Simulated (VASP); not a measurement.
**Single-point calculation, with input and output: H**

The run: single-point calculation of H (2 atoms in the cell). Method and program: Kohn-Sham DFT of a periodic cell, PBE, VASP PAW PBE potentials, recommended, no spin polarisation (VASP 6.6.1).

The structure derives from a Materials Project entry. It belongs to a series of runs on one base structure; here: grid = ENCUT=450 k=5x5x5 ISMEAR=0 SIGMA=0.05 PREC=Accurate EDIFF=1e-06 LREAL=False ADDGRID=False LASPH=True.

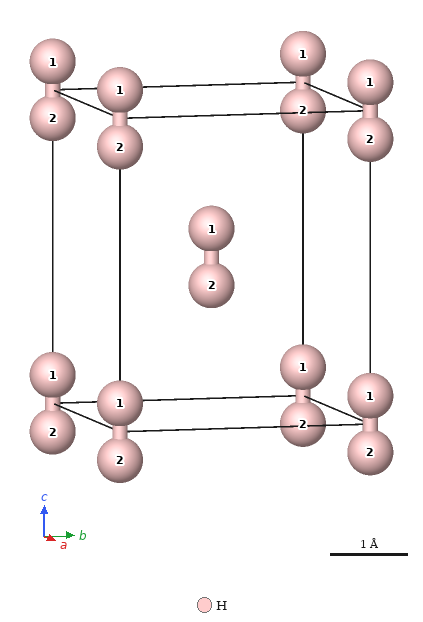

**Figure 1.** The structure (ball-and-stick view of the cell 2 times as large as that of the calculation, set on its symmetry axes, seen slightly off an axis; atoms are numbered from 1 in the order of the input). Near neighbours in the crystal (not all of them lie inside the picture): H has 1 H at 0.74 Å.

### INCAR
```
SYSTEM = H
  PREC = Accurate
  ENCUT = 450
  EDIFF = 1E-6
  ISMEAR = 0
  SIGMA = 0.05
  LREAL = .FALSE.
  LASPH = .TRUE.
  NELM = 100
  ALGO = Normal
  ISIF = 2
  LWAVE = .FALSE.
  LCHARG = .FALSE.
  GGA = PE
  ADDGRID = .FALSE.
```

### KPOINTS
```
Automatic mesh
0
G
  5 5 5
  0 0 0
```

### POSCAR
```
H
1.0
   -1.6915344700      1.6915344700      2.0584739900
    1.6915344700     -1.6915344700      2.0584739900
    1.6915344700      1.6915344700     -2.0584739900
H
2
Direct
    0.0901377100      0.0901377100      0.0000000000
    0.9098622900      0.9098622900      0.0000000000
```

Machine: 1 thread of Intel Xeon (Sapphire Rapids), 64 GiB of memory available, shared host.

Run as:
```bash
cat potpaw_PBE.64/H/POTCAR > POTCAR
mpirun -np 1 vasp_std > vasp.out
```

### OSZICAR
```
N       E                     dE             d eps       ncg     rms          rms(c)
DAV:   1    -0.693447251838E+01   -0.69345E+01   -0.39923E+02   180   0.221E+02
DAV:   2    -0.734681920113E+01   -0.41235E+00   -0.41235E+00   245   0.167E+01
DAV:   3    -0.734752238586E+01   -0.70318E-03   -0.70318E-03   200   0.708E-01
DAV:   4    -0.734752353131E+01   -0.11455E-05   -0.11455E-05   250   0.312E-02
DAV:   5    -0.734752353311E+01   -0.17980E-08   -0.17982E-08   200   0.952E-04    0.446E+00
DAV:   6    -0.695716298355E+01    0.39036E+00   -0.20666E-01   180   0.215E+00    0.244E+00
DAV:   7    -0.677295303492E+01    0.18421E+00   -0.45893E-01   185   0.341E+00    0.282E-01
DAV:   8    -0.677748540676E+01   -0.45324E-02   -0.91911E-03   180   0.544E-01    0.178E-01
DAV:   9    -0.677647707013E+01    0.10083E-02   -0.24141E-03   180   0.264E-01    0.134E-02
DAV:  10    -0.677648740104E+01   -0.10331E-04   -0.38348E-05   205   0.513E-02    0.433E-03
DAV:  11    -0.677649155363E+01   -0.41526E-05   -0.41643E-06   195   0.176E-02    0.239E-03
DAV:  12    -0.677649191128E+01   -0.35765E-06   -0.10220E-07   135   0.250E-03
   1 F= -.67764919E+01 E0= -.67764919E+01  d E =-.348898E-15
```

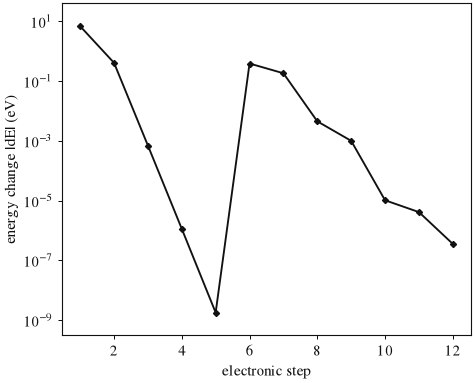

**Figure 2.** Convergence of the self-consistent field: energy change |dE| against the electronic step. It takes 12 electronic steps. The density is held fixed in the first few steps, and dE rises again when its update begins.

### Parts of OUTCAR
```
SYSTEM = H
   PREC = Accurate
   ENCUT = 450
   EDIFF = 1E-6
   ISMEAR = 0
   LREAL = .FALSE.
   LASPH = .TRUE.
   NELM = 100
   ISIF = 2
   GGA = PE

 Found     18 irreducible k-points:

 Following reciprocal coordinates:
            Coordinates               Weight
  0.000000  0.000000  0.000000      1.000000
  0.200000 -0.000000  0.000000      8.000000
  0.400000 -0.000000  0.000000      8.000000
  0.200000  0.200000  0.000000      8.000000
  0.400000  0.200000  0.000000     16.000000
 -0.400000  0.200000 -0.000000     16.000000
   k-points           NKPTS =     18   k-points in BZ     NKDIM =     18   number of bands    NBANDS=      5
   number of dos      NEDOS =    301   number of ions     NIONS =      2
   total plane-waves  NPLWV =  13824
   dimension x,y,z NGX =    24 NGY =   24 NGZ =   24
   dimension x,y,z NGXF=    48 NGYF=   48 NGZF=   48
   ions per type =               2
   NGX,Y,Z   is equivalent  to a cutoff of  12.64, 12.64, 12.64 a.u.
   NGXF,Y,Z  is equivalent  to a cutoff of  25.29, 25.29, 25.29 a.u.
 SYSTEM =  H
   PREC   = accura    normal or accurate (medium, high low for compatibility)
   ISTART =      0    job   : 0-new  1-cont  2-samecut
   ICHARG =      2    charge: 1-file 2-atom 10-const
   ISPIN  =      1    spin polarized calculation?
   LNONCOLLINEAR =      F non collinear calculations
   LSORBIT =      F    spin-orbit coupling
   LASPH  =      T    aspherical Exc in radial PAW
   ENCUT  =  450.0 eV  33.07 Ry    5.75 a.u.   5.46  5.46  5.46*2*pi/ulx,y,z
   NELM   =    100;   NELMIN=  2; NELMDL= -5     # of ELM steps
   EDIFF  = 0.1E-05   stopping-criterion for ELM
   LREAL  =      F    real-space projection
   EDIFFG = 0.1E-04   stopping-criterion for IOM
   NSW    =      0    number of steps for IOM
   IBRION =     -1    ionic relax: 0-MD 1-quasi-New 2-CG
   NFREE  =      0    steps in history (QN), initial steepest desc. (CG)
   ISIF   =      2    stress and relaxation
   ISYM   =      2    0-nonsym 1-usesym 2-fastsym
   POTIM  = 0.5000    time-step for ionic-motion
   TEBEG  =    0.0;   TEEND  =   0.0 temperature during run
   PSTRESS=    0.0 pullay stress
   NELECT =       2.0000    total number of electrons
   NUPDOWN=      -1.0000    fix difference up-down
   EMIN   =  10.00;   EMAX   =-10.00  energy-range for DOS
   EFERMI =   0.00;   METHOD = LEGACY
   ISMEAR =     0;   SIGMA  =   0.05  broadening in eV -4-tet -1-fermi 0-gaus
   EFERMI_NEDOS =   21; number of points for ismear=-14 and -15
   IALGO  =     38    algorithm
   IMIX   =      4    mixing-type and parameters
     AMIX     =   0.40;   BMIX     =  1.00
     AMIX_MAG =   1.60;   BMIX_MAG =  1.00
  volume/ion in A,a.u.               =      11.78        79.49
  Fermi-wavevector in a.u.,A,eV,Ry     =   0.719497  1.359653  7.043413  0.517676
  Thomas-Fermi vector in A             =   1.808708
   LORBIT       =      0    0 simple, 1 ext, 2 COOP (PROOUT), +10 PAW based schemes
   GGA     = PE    functional components
   LHFCALC =     F    Hartree Fock is set to
   AEXX    =    0.0000 exact exchange contribution
   IVDW    =     0    specifies the selected vdW correction
   LEPSILON=     F    determine dielectric tensor
   LRPA    =     F    only Hartree local field effects (RPA)
 non-spin polarized calculation
 Gauss-broadening in eV      SIGMA  =   0.05
  energy-cutoff  :      450.00
  volume of cell :       23.56
 maximum number of plane-waves:       522
 NGX is ok and might be reduce to    24
   NGX = 11   NGY = 11   NGZ = 11

 number of electron       2.0000000 magnetization

 Free energy of the ion-electron system (eV)
  ---------------------------------------------------
  ext. energy  EPLUGINS =         0.00000000
  ---------------------------------------------------
  free energy    TOTEN  =        -6.77649191 eV

  energy without entropy =       -6.77649191  energy(sigma->0) =       -6.77649191

 E-fermi :  -8.0118     XC(G=0):  -5.3449     alpha+bet : -2.3440

 val. band max:       -8.2790876422   @ k =  -0.4000   0.4000   0.4000
 cond. band min:       1.1958017268   @ k =   0.4000  -0.0000   0.0000
 fundamental gap:      9.4748893690
 Fermi energy:        -8.0117786696

 k-point     1 :       0.0000    0.0000    0.0000
  band No.  band energies     occupation
      1     -10.5215      2.00000
      2       5.4485      0.00000
      3       8.9356      0.00000
      4      15.3798      0.00000
      5      15.3798      0.00000

 k-point     2 :       0.2000   -0.0000    0.0000
  band No.  band energies     occupation
      1     -10.0635      2.00000
      2       3.6390      0.00000
      3       9.4628      0.00000
      4      12.2899      0.00000
      5      13.5468      0.00000

 k-point     3 :       0.4000   -0.0000    0.0000
  band No.  band energies     occupation
      1      -9.1504      2.00000
      2       1.1958      0.00000
      3       9.0045      0.00000
      4      10.7034      0.00000
      5      12.3097      0.00000

 k-point     4 :       0.2000    0.2000    0.0000
  band No.  band energies     occupation
      1      -9.3942      2.00000
      2       2.0581      0.00000
      3       7.9933      0.00000
      4      10.5246      0.00000
      5      13.4609      0.00000

 k-point     5 :       0.4000    0.2000    0.0000
  band No.  band energies     occupation
      1      -8.8032      2.00000
      2       1.4085      0.00000
      3       5.9120      0.00000
      4       9.8306      0.00000
      5      12.3131      0.00000

 k-point     6 :      -0.4000    0.2000   -0.0000
  band No.  band energies     occupation
      1      -9.2549      2.00000
      2       2.5824      0.00000
      3       6.6030      0.00000
      4      10.0639      0.00000
      5      11.7026      0.00000

 [... further k-points ...]

------------------------ aborting loop because EDIFF is reached ----------------------------------------

  FORCE on cell =-STRESS in cart. coord.  units (eV):
  Direction    XX          YY          ZZ          XY          YZ          ZX
  --------------------------------------------------------------------------------------
  -------------------------------------------------------------------------------------
  Total       -0.0125828     -0.0125828      0.1773369      0.0000000      0.0000000      0.0000000
  in kB       -0.8556961     -0.8556961     12.0598698      0.0000000      0.0000000      0.0000000
  external PRESSURE =       3.4494925 kB  Pullay stress =       0.0000000 kB

 VOLUME and BASIS-vectors are now :
 -----------------------------------------------------------------------------
  energy-cutoff  :      450.00
  volume of cell :       23.56
      direct lattice vectors                 reciprocal lattice vectors
    -1.691534470  1.691534470  2.058473990     0.000000000  0.295589602  0.242898381
     1.691534470 -1.691534470  2.058473990     0.295589602  0.000000000  0.242898381
     1.691534470  1.691534470 -2.058473990     0.295589602  0.295589602  0.000000000

 POSITION                                       TOTAL-FORCE (eV/Angst)
 -----------------------------------------------------------------------------------
      0.00000      0.00000      0.37109         0.000000      0.000000      0.274485
      0.00000      0.00000      3.74586        -0.000000     -0.000000     -0.274485
 -----------------------------------------------------------------------------------
    total drift:                               -0.000000      0.000000      0.000000

  FREE ENERGIE OF THE ION-ELECTRON SYSTEM (eV)
  ---------------------------------------------------
  free  energy   TOTEN  =        -6.7764919113 eV

  energy  without entropy=       -6.7764919113  energy(sigma->0) =       -6.77649191
```

### CONTCAR
```
H
   1.00000000000000
    -1.6915344699999999    1.6915344699999999    2.0584739900000000
     1.6915344699999999   -1.6915344699999999    2.0584739900000000
     1.6915344699999999    1.6915344699999999   -2.0584739900000000
  H
     2
Direct
     0.0901377100000005    0.0901377100000005    0.0000000000000000
     0.9098622899999995    0.9098622899999995    0.0000000000000000

  0.00000000E+00  0.00000000E+00  0.00000000E+00
  0.00000000E+00  0.00000000E+00  0.00000000E+00
```

### Results in brief

- outcome: converged
- space group (tolerance 0.01 Å): I4/mmm (139)
- electrons treated: 2
- free energy: −6.7765 eV
- Fermi energy: −8.012 eV
- gap on the k-point mesh: 9.47 eV
- pressure: 0.34 GPa
- largest force (length of the vector): 0.274 eV/Å
- wall time: 1.8 s
- peak memory: 0.12 GiB

Settings noted for this run: grid = ENCUT=450 k=5x5x5 ISMEAR=0 SIGMA=0.05 PREC=Accurate EDIFF=1e-06 LREAL=False ADDGRID=False LASPH=True. The settings depart from the standard set-up of this series, which can bear on the numbers.
